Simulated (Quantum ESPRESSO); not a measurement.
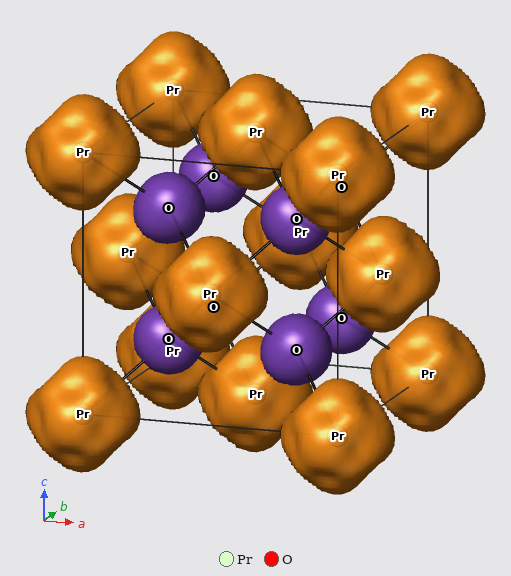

PrO₂. Isosurfaces of the spin density at +0.02 (orange) and −0.02 e/Å³ (purple), seen slightly off an axis. Sticks mark near contacts.

Space group Fm-3m; computed pressure about 6 GPa in this cell; spin-polarised.

All numbers below come from Quantum ESPRESSO Kohn-Sham DFT of a periodic cell, PBE, SSSP 1.3 efficiency PBE in Quantum ESPRESSO.

Question: Which atoms carry the moments, and with what signs?

Answer: The spin density sits on Pr: +1.1 μB (×4) in one cell of 12 atoms, with smaller moments on O (up to −0.11 μB): parallel moments, as they must be, since the calculation's own cell holds one magnetic site. The cell of the calculation (3 atoms) carries 1.0 μB of net spin moment.

The PBE single point behind this (3 atoms in its input) took 5.8 min on one thread of Arm Neoverse N1. The host was shared with other jobs. Quantum ESPRESSO was version 7.5.
